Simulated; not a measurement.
**BaSnF$_{6}$: geometry relaxation (part 1 of 3)**

- system: BaSnF$_{6}$ (8 atoms in the cell)
- method: DFT PBE, scalar-relativistic, plane waves, PAW, no spin polarisation

The structure derives from a Materials Project entry. Figures and captions count atoms from 1; the log counts them from 0 in places.

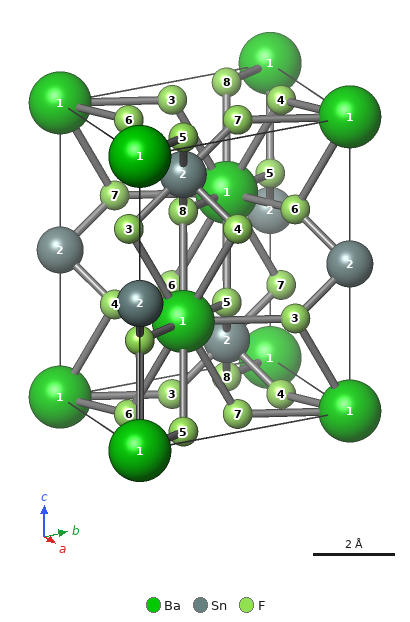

Figure 1. The structure as given in the input (ball-and-stick view of the cell 3 times as large as that of the calculation, set on its symmetry axes, seen slightly off an axis; atoms are numbered from 1 in the order of the input).

### Summary

```json
{"quantity": "outcome", "value": "converged"}
{"quantity": "space group (tolerance 0.01 Å)", "value": "R-3 (148)"}
{"quantity": "electrons treated", "value": "66"}
{"quantity": "free energy", "value": "−16831.8540 eV"}
{"quantity": "Fermi energy", "value": "5.249 eV"}
{"quantity": "gap on the k-point mesh", "value": "5.00 eV"}
{"quantity": "pressure", "value": "0.04 GPa"}
{"quantity": "final volume", "value": "125.91 Å³"}
{"quantity": "largest force (length of the vector) at the end", "value": "0.003 eV/Å"}
{"quantity": "final cell", "value": "a = 5.060 Å, b = 5.060 Å, c = 5.060 Å, α = 97.52°, β = 97.52°, γ = 97.52°"}
{"quantity": "hardware", "value": "4 threads of AMD EPYC (Zen 3), 189 GiB of memory available, shared host"}
{"quantity": "wall time", "value": "71 s (CPU time 4.2 min)"}
{"quantity": "peak memory", "value": "0.6 GiB"}
```

### Input
```yaml
crystal:
  lattice:
    - [3.701286472, 2.136938741, 2.4687373207]
    - [-3.701286472, 2.136938741, 2.4687373207]
    - [0.0, -4.273877482, 2.4687373207]
  atoms:
    - { symbol: Ba, position: [0.0, 0.0, 0.0] }
    - { symbol: Sn, position: [0.5, 0.5, 0.5] }
    - { symbol: F, position: [0.27023798, 0.16388079, 0.56937845] }
    - { symbol: F, position: [0.56937845, 0.27023798, 0.16388079] }
    - { symbol: F, position: [0.83611921, 0.43062155, 0.72976202] }
    - { symbol: F, position: [0.43062155, 0.72976202, 0.83611921] }
    - { symbol: F, position: [0.72976202, 0.83611921, 0.43062155] }
    - { symbol: F, position: [0.16388079, 0.56937845, 0.27023798] }
basis:
  ecutwfc: 420
kpoints:
  mp_grid: { grid: [6, 6, 6] }
hamiltonian:
  xc: pbe
scf:
  occupations: { method: gaussian, width: 0.02 }
output:
  forces: true
  stress: true
  eigenvalues: true
relax:
  adjacent_minimum: "off"
  f_tol: 0.005
  max_steps: 80
  cell: { stress_tol: 0.05 }
```

Command:
```bash
dft run input.yaml --threads 4 --pin off --max-ram 9216MiB --backend cpu --events-out ev --progress --plain --runs-dir out
```

### What the program printed
```
Engine: dft, x86_64-unknown-linux-gnu
Pseudopotentials: kind: paw
Pseudopotential: Ba, paw, valence charge 10, recommended cutoff 420 eV (normal), Ba.paw
Pseudopotential: Sn, paw, valence charge 14, recommended cutoff 420 eV (normal), Sn.paw
Pseudopotential: F, paw, valence charge 7, recommended cutoff 420 eV (normal), F.paw
Functional definition: PBE
  parameter kappa = 0.804
  parameter beta = 0.06672455060314922
  exchange = pbe_x(kappa = kappa, mu = beta*pi^2/3)
  correlation = pbe_c(beta = beta)
Crystal: 8 atoms, lattice volume = 117.158 Å³
Basis set: ecut = 420 eV, 2271 PW (Γ), exchange–correlation on 72×72×72 points (8 copies of the dense FFT grid, shifted against one another)
Bands: 41, of which v1, the nominal top of the filled ones, is band 33 counted from 1 (32 counted from 0)
Symmetry: 6 space group operations
Space group: R-3 (ITA 148), of the structure as read, at distance tolerance 4.9e-5 Å
k-points: 40 of 216
Non-local potential: Ba, projectors of the file, l = 0: 3, l = 1: 2, l = 2: 2, l = 3: 2
Non-local potential: Sn, projectors of the file, l = 0: 2, l = 1: 2, l = 2: 2, l = 3: 2
Non-local potential: F, projectors of the file, l = 0: 2, l = 1: 2, l = 2: 1
PAW form: soft (Blöchl's): semilocal exchange-correlation on the pseudo side does not see the compensation charge
PAW one-centre angular grid: Ba, 194 points (default); XC on 64 Gauss nodes
PAW one-centre angular grid: Sn, 590 points (default); XC on 64 Gauss nodes
PAW one-centre angular grid: F, 110 points (default); XC on 64 Gauss nodes
Initial density: superposition of atomic densities (neutral atoms: chi_scale 0, normalization atom), corrected by the library's trained network
Initial wavefunctions: pseudopotential atomic-orbital guess
Functional: x = pbe(κ = 0.804, μ = 0.2195149727645171), c = pbe(β = 0.06672455060314922)
SCF iter   1: F=—  HF=-16831.769514 eV  |F-HF|=—  |Δ(HF+E_count)|=         —  Δρ=1.11e-3  dr2=1.30e-3  ethr=1.77e-3  ⟨swp⟩=9.7  Hψ=8993  notcnv=0  defer=4
preconditioner: auto → Resta (q_TF=auto, 2.479 Å⁻¹)  ε∞=3.3  [insulator: Δε(μ)=5.471 eV  Ē_g=18.438 eV  σ=0.020 eV  W_gap=1.00  n_scr=24 (ndim 8)  ℏωp=27.9 eV  f_vac=0.055  D(μ)=0.00/eV (n_scr^D=0)  ε∞_Penn≈3.3]
SCF iter   2: F=—  HF=-16831.771005 eV  |F-HF|=—  |Δ(HF+E_count)|=   1.49e-3  Δρ=8.18e-4  dr2=3.63e-4  ethr=1.97e-6  ⟨swp⟩=2.8  Hψ=3620  notcnv=0  defer=74
SCF iter   3: F=—  HF=-16831.771136 eV  |F-HF|=—  |Δ(HF+E_count)|=   1.30e-4  Δρ=3.47e-4  dr2=5.38e-5  ethr=5.49e-7  ⟨swp⟩=2.0  Hψ=2266  notcnv=0  defer=74
SCF iter   4: F=—  HF=-16831.771290 eV  |F-HF|=—  |Δ(HF+E_count)|=   1.55e-4  Δρ=8.21e-5  dr2=6.09e-6  ethr=8.15e-8  ⟨swp⟩=2.0  Hψ=2463  notcnv=0  defer=74
SCF iter   5: F=—  HF=-16831.771299 eV  |F-HF|=—  |Δ(HF+E_count)|=   8.70e-6  Δρ=3.15e-5  dr2=9.00e-7  ethr=9.22e-9  ⟨swp⟩=2.2  Hψ=2653  notcnv=0  defer=74
SCF iter   6: F=-16831.771300 eV  HF=-16831.771300 eV  |F-HF|=4.34e-9  |Δ(HF+E_count)|=   3.64e-7  Δρ=5.05e-6  dr2=3.87e-8  ethr=1.52e-10  ⟨swp⟩=11.8  Hψ=9737  notcnv=0
SCF 1 converged in 6 iterations: F = -16831.771300 eV  dr2 = 3.87e-8
  greatest PAW one-centre occupation: 0.997 electrons in one spin orbital (limit 2), on the Sn atom at site 1 (counted from 0), in its partial waves of l = 2
relax step   1: F+E_penalty+E_count = -16831.77129954 eV  Δ(F+E_penalty+E_count) = +0.000e0 eV  max|allowed force component| = 2.061e-1 eV/Å  Δτ_max = 0.0000 Å  P = +3.800 GPa  Ω = 117.158 Å³  (6 SCF iters, dr2 threshold 1.00e-7 eV, accepted)
Crystal: 8 atoms, lattice volume = 129.045 Å³
Basis set: ecut = 420 eV, 2529 PW (Γ), exchange–correlation on 72×72×72 points (8 copies of the dense FFT grid, shifted against one another)
Initial density: handed on by an earlier stage of this run
Initial wavefunctions: those handed on with the density
iter 1 solved again at ethr=1.64e-4 eV; its pass at ethr=3.10e-3 eV (dr2=1.08e-1 eV) is discarded
SCF iter   1: F=—  HF=-16831.751882 eV  |F-HF|=—  |Δ(HF+E_count)|=         —  Δρ=1.23e-2  dr2=1.05e-1  ethr=1.64e-4  ⟨swp⟩=2.9  Hψ=9839  notcnv=0
preconditioner: auto → Resta (q_TF=auto, 2.440 Å⁻¹)  ε∞=3.2  [insulator: Δε(μ)=5.313 eV  Ē_g=18.010 eV  σ=0.020 eV  W_gap=1.00  n_scr=24 (ndim 8)  ℏωp=26.6 eV  f_vac=0.116  D(μ)=0.00/eV (n_scr^D=0)  ε∞_Penn≈3.2]
SCF iter   2: F=—  HF=-16831.727628 eV  |F-HF|=—  |Δ(HF+E_count)|=   2.43e-2  Δρ=6.23e-3  dr2=3.31e-2  ethr=1.59e-4  ⟨swp⟩=4.2  Hψ=3321  notcnv=0
SCF iter   3: F=—  HF=-16831.719586 eV  |F-HF|=—  |Δ(HF+E_count)|=   8.04e-3  Δρ=2.54e-3  dr2=7.76e-3  ethr=5.01e-5  ⟨swp⟩=4.0  Hψ=3324  notcnv=0  defer=36
SCF iter   4: F=—  HF=-16831.717527 eV  |F-HF|=—  |Δ(HF+E_count)|=   2.06e-3  Δρ=6.98e-4  dr2=4.98e-4  ethr=1.18e-5  ⟨swp⟩=3.4  Hψ=3110  notcnv=0  defer=37
SCF iter   5: F=—  HF=-16831.717753 eV  |F-HF|=—  |Δ(HF+E_count)|=   2.26e-4  Δρ=1.67e-4  dr2=2.21e-5  ethr=7.55e-7  ⟨swp⟩=2.0  Hψ=2765  notcnv=0  defer=38
SCF iter   6: F=—  HF=-16831.717770 eV  |F-HF|=—  |Δ(HF+E_count)|=   1.71e-5  Δρ=2.82e-5  dr2=9.44e-7  ethr=3.35e-8  ⟨swp⟩=2.1  Hψ=2644  notcnv=0  defer=38
SCF iter   7: F=-16831.717772 eV  HF=-16831.717772 eV  |F-HF|=6.90e-8  |Δ(HF+E_count)|=   1.67e-6  Δρ=5.70e-6  dr2=4.22e-8  ethr=1.21e-9  ⟨swp⟩=12.8  Hψ=10215  notcnv=0
SCF 2 converged in 7 iterations: F = -16831.717772 eV  dr2 = 4.22e-8
relax step   2: F+E_penalty+E_count = -16831.71777172 eV  Δ(F+E_penalty+E_count) = +5.353e-2 eV  max|allowed force component| = 2.008e-1 eV/Å  Δτ_max = 0.0586 Å  P = -1.913 GPa  Ω = 129.045 Å³  energy of the carried Pulay correction = -4.581e-2 eV  (7 SCF iters, dr2 threshold 8.00e-7 eV, rejected (line search))
Crystal: 8 atoms, lattice volume = 122.382 Å³
Basis set: ecut = 420 eV, 2409 PW (Γ), exchange–correlation on 72×72×72 points (8 copies of the dense FFT grid, shifted against one another)
iter 1 solved again at ethr=5.63e-5 eV; its pass at ethr=3.10e-3 eV (dr2=3.72e-2 eV) is discarded
SCF iter   1: F=—  HF=-16831.818694 eV  |F-HF|=—  |Δ(HF+E_count)|=         —  Δρ=8.42e-3  dr2=3.68e-2  ethr=5.63e-5  ⟨swp⟩=3.4  Hψ=9339  notcnv=0
preconditioner: auto → Resta (q_TF=auto, 2.461 Å⁻¹)  ε∞=3.3  [insulator: Δε(μ)=5.135 eV  Ē_g=18.093 eV  σ=0.020 eV  W_gap=1.00  n_scr=24 (ndim 8)  ℏωp=27.3 eV  f_vac=0.062  D(μ)=0.00/eV (n_scr^D=0)  ε∞_Penn≈3.3]
SCF iter   2: F=—  HF=-16831.811557 eV  |F-HF|=—  |Δ(HF+E_count)|=   7.14e-3  Δρ=4.14e-3  dr2=1.01e-2  ethr=5.58e-5  ⟨swp⟩=3.6  Hψ=2944  notcnv=0
SCF iter   3: F=—  HF=-16831.809534 eV  |F-HF|=—  |Δ(HF+E_count)|=   2.02e-3  Δρ=1.47e-3  dr2=2.53e-3  ethr=1.53e-5  ⟨swp⟩=3.5  Hψ=3099  notcnv=0
SCF iter   4: F=—  HF=-16831.808806 eV  |F-HF|=—  |Δ(HF+E_count)|=   7.28e-4  Δρ=4.29e-4  dr2=1.18e-4  ethr=3.84e-6  ⟨swp⟩=3.2  Hψ=3106  notcnv=0
SCF iter   5: F=—  HF=-16831.808842 eV  |F-HF|=—  |Δ(HF+E_count)|=   3.63e-5  Δρ=6.20e-5  dr2=3.19e-6  ethr=1.79e-7  ⟨swp⟩=2.2  Hψ=2663  notcnv=0
SCF iter   6: F=—  HF=-16831.808945 eV  |F-HF|=—  |Δ(HF+E_count)|=   1.03e-4  Δρ=1.39e-5  dr2=2.28e-7  ethr=4.84e-9  ⟨swp⟩=2.0  Hψ=2812  notcnv=0
SCF iter   7: F=—  HF=-16831.808945 eV  |F-HF|=—  |Δ(HF+E_count)|=   3.10e-7  Δρ=2.40e-6  dr2=6.63e-9  ethr=3.45e-10  ⟨swp⟩=2.0  Hψ=2760  notcnv=0
SCF iter   8: F=—  HF=-16831.808945 eV  |F-HF|=—  |Δ(HF+E_count)|=   1.22e-8  Δρ=4.64e-7  dr2=2.10e-10  ethr=1.00e-11  ⟨swp⟩=2.0  Hψ=2807  notcnv=0
SCF iter   9: F=-16831.808945 eV  HF=-16831.808945 eV  |F-HF|=1.09e-11  |Δ(HF+E_count)|=  3.78e-10  Δρ=6.24e-8  dr2=4.03e-12  ethr=1.00e-12  ⟨swp⟩=7.5  Hψ=8199  notcnv=0
SCF 3 converged in 9 iterations: F = -16831.808945 eV  dr2 = 4.03e-12
relax step   3: F+E_penalty+E_count = -16831.80894531 eV  Δ(F+E_penalty+E_count) = -3.765e-2 eV  max|allowed force component| = 3.765e-2 eV/Å  Δτ_max = 0.0316 Å  P = +0.227 GPa  Ω = 122.382 Å³  energy of the carried Pulay correction = -2.069e-2 eV  (9 SCF iters, accepted)
Crystal: 8 atoms, lattice volume = 123.161 Å³
Basis set: ecut = 420 eV, 2427 PW (Γ), exchange–correlation on 72×72×72 points (8 copies of the dense FFT grid, shifted against one another)
iter 1 solved again at ethr=9.22e-6 eV; its pass at ethr=3.10e-3 eV (dr2=6.08e-3 eV) is discarded
SCF iter   1: F=—  HF=-16831.811592 eV  |F-HF|=—  |Δ(HF+E_count)|=         —  Δρ=4.92e-3  dr2=6.27e-3  ethr=9.22e-6  ⟨swp⟩=3.0  Hψ=8386  notcnv=0
preconditioner: auto → Resta (q_TF=auto, 2.459 Å⁻¹)  ε∞=3.2  [insulator: Δε(μ)=5.131 eV  Ē_g=18.152 eV  σ=0.020 eV  W_gap=1.00  n_scr=24 (ndim 8)  ℏωp=27.2 eV  f_vac=0.081  D(μ)=0.00/eV (n_scr^D=0)  ε∞_Penn≈3.2]
SCF iter   2: F=—  HF=-16831.810630 eV  |F-HF|=—  |Δ(HF+E_count)|=   9.62e-4  Δρ=2.23e-3  dr2=1.24e-3  ethr=9.22e-6  ⟨swp⟩=3.0  Hψ=3095  notcnv=0
SCF iter   3: F=—  HF=-16831.810734 eV  |F-HF|=—  |Δ(HF+E_count)|=   1.04e-4  Δρ=2.30e-4  dr2=2.54e-5  ethr=1.88e-6  ⟨swp⟩=2.0  Hψ=2811  notcnv=0
SCF iter   4: F=—  HF=-16831.810943 eV  |F-HF|=—  |Δ(HF+E_count)|=   2.09e-4  Δρ=4.10e-5  dr2=1.23e-6  ethr=3.86e-8  ⟨swp⟩=2.4  Hψ=2805  notcnv=0
SCF iter   5: F=—  HF=-16831.810943 eV  |F-HF|=—  |Δ(HF+E_count)|=   2.41e-7  Δρ=1.80e-5  dr2=2.24e-7  ethr=3.26e-10  ⟨swp⟩=8.7  Hψ=9168  notcnv=0
SCF iter   6: F=-16831.810943 eV  HF=-16831.810943 eV  |F-HF|=7.55e-8  |Δ(HF+E_count)|=   1.32e-7  Δρ=1.08e-5  dr2=8.94e-8  ethr=3.26e-10  ⟨swp⟩=5.8  Hψ=6754  notcnv=0
SCF 4 converged in 6 iterations: F = -16831.810943 eV  dr2 = 8.94e-8
relax step   4: F+E_penalty+E_count = -16831.81094318 eV  Δ(F+E_penalty+E_count) = -1.998e-3 eV  max|allowed force component| = 2.232e-2 eV/Å  Δτ_max = 0.0297 Å  P = -0.145 GPa  Ω = 123.161 Å³  energy of the carried Pulay correction = -2.370e-2 eV  (6 SCF iters, dr2 threshold 2.15e-7 eV, accepted)
Crystal: 8 atoms, lattice volume = 123.600 Å³
iter 1 solved again at ethr=1.54e-5 eV; its pass at ethr=3.10e-3 eV (dr2=1.01e-2 eV) is discarded
SCF iter   1: F=—  HF=-16831.813326 eV  |F-HF|=—  |Δ(HF+E_count)|=         —  Δρ=6.43e-3  dr2=1.05e-2  ethr=1.54e-5  ⟨swp⟩=2.6  Hψ=8393  notcnv=0
preconditioner: auto → Resta (q_TF=auto, 2.457 Å⁻¹)  ε∞=3.2  [insulator: Δε(μ)=5.085 eV  Ē_g=18.157 eV  σ=0.020 eV  W_gap=1.00  n_scr=24 (ndim 8)  ℏωp=27.1 eV  f_vac=0.088  D(μ)=0.00/eV (n_scr^D=0)  ε∞_Penn≈3.2]
SCF iter   2: F=—  HF=-16831.811787 eV  |F-HF|=—  |Δ(HF+E_count)|=   1.54e-3  Δρ=2.91e-3  dr2=2.04e-3  ethr=1.54e-5  ⟨swp⟩=3.0  Hψ=3170  notcnv=0
SCF iter   3: F=—  HF=-16831.812006 eV  |F-HF|=—  |Δ(HF+E_count)|=   2.19e-4  Δρ=2.99e-4  dr2=3.69e-5  ethr=3.08e-6  ⟨swp⟩=2.0  Hψ=2942  notcnv=0
SCF iter   4: F=—  HF=-16831.812231 eV  |F-HF|=—  |Δ(HF+E_count)|=   2.25e-4  Δρ=9.60e-5  dr2=6.24e-6  ethr=5.60e-8  ⟨swp⟩=2.0  Hψ=2884  notcnv=0
SCF iter   5: F=—  HF=-16831.812230 eV  |F-HF|=—  |Δ(HF+E_count)|=   1.16e-6  Δρ=2.67e-5  dr2=4.23e-7  ethr=9.45e-9  ⟨swp⟩=2.1  Hψ=2873  notcnv=0
SCF iter   6: F=-16831.812231 eV  HF=-16831.812231 eV  |F-HF|=1.71e-8  |Δ(HF+E_count)|=   4.51e-7  Δρ=5.00e-6  dr2=2.01e-8  ethr=8.02e-11  ⟨swp⟩=7.6  Hψ=8683  notcnv=0
SCF 5 converged in 6 iterations: F = -16831.812231 eV  dr2 = 2.01e-8
relax step   5: F+E_penalty+E_count = -16831.81223053 eV  Δ(F+E_penalty+E_count) = -1.287e-3 eV  max|allowed force component| = 1.877e-2 eV/Å  Δτ_max = 0.0388 Å  P = -0.148 GPa  Ω = 123.600 Å³  energy of the carried Pulay correction = -2.539e-2 eV  (6 SCF iters, dr2 threshold 5.29e-8 eV, accepted)
Crystal: 8 atoms, lattice volume = 123.732 Å³
iter 1 solved again at ethr=4.37e-6 eV; its pass at ethr=3.10e-3 eV (dr2=2.89e-3 eV) is discarded
SCF iter   1: F=—  HF=-16831.812435 eV  |F-HF|=—  |Δ(HF+E_count)|=         —  Δρ=3.44e-3  dr2=2.97e-3  ethr=4.37e-6  ⟨swp⟩=2.9  Hψ=8208  notcnv=0
preconditioner: auto → Resta (q_TF=auto, 2.457 Å⁻¹)  ε∞=3.2  [insulator: Δε(μ)=5.086 eV  Ē_g=18.168 eV  σ=0.020 eV  W_gap=1.00  n_scr=24 (ndim 8)  ℏωp=27.1 eV  f_vac=0.091  D(μ)=0.00/eV (n_scr^D=0)  ε∞_Penn≈3.2]
SCF iter   2: F=—  HF=-16831.812021 eV  |F-HF|=—  |Δ(HF+E_count)|=   4.14e-4  Δρ=1.56e-3  dr2=5.78e-4  ethr=4.37e-6  ⟨swp⟩=2.0  Hψ=2865  notcnv=0
SCF iter   3: F=—  HF=-16831.812092 eV  |F-HF|=—  |Δ(HF+E_count)|=   7.08e-5  Δρ=2.19e-4  dr2=2.52e-5  ethr=8.76e-7  ⟨swp⟩=2.0  Hψ=2818  notcnv=0
SCF iter   4: F=—  HF=-16831.812255 eV  |F-HF|=—  |Δ(HF+E_count)|=   1.63e-4  Δρ=8.59e-5  dr2=4.82e-6  ethr=3.82e-8  ⟨swp⟩=2.0  Hψ=2794  notcnv=0
SCF iter   5: F=—  HF=-16831.812256 eV  |F-HF|=—  |Δ(HF+E_count)|=   9.08e-7  Δρ=3.72e-5  dr2=8.84e-7  ethr=7.31e-9  ⟨swp⟩=2.1  Hψ=2882  notcnv=0
SCF iter   6: F=-16831.812256 eV  HF=-16831.812256 eV  |F-HF|=8.35e-9  |Δ(HF+E_count)|=   3.47e-7  Δρ=8.08e-6  dr2=4.20e-8  ethr=1.16e-10  ⟨swp⟩=5.2  Hψ=8485  notcnv=0
SCF 6 converged in 6 iterations: F = -16831.812256 eV  dr2 = 4.20e-8
relax step   6: F+E_penalty+E_count = -16831.81225626 eV  Δ(F+E_penalty+E_count) = -2.574e-5 eV  max|allowed force component| = 1.580e-2 eV/Å  Δτ_max = 0.0205 Å  P = +0.065 GPa  Ω = 123.732 Å³  energy of the carried Pulay correction = -2.589e-2 eV  (6 SCF iters, dr2 threshold 7.63e-8 eV, accepted)
Crystal: 8 atoms, lattice volume = 123.785 Å³
iter 1 solved again at ethr=1.80e-7 eV; its pass at ethr=3.10e-3 eV (dr2=1.19e-4 eV) is discarded
```
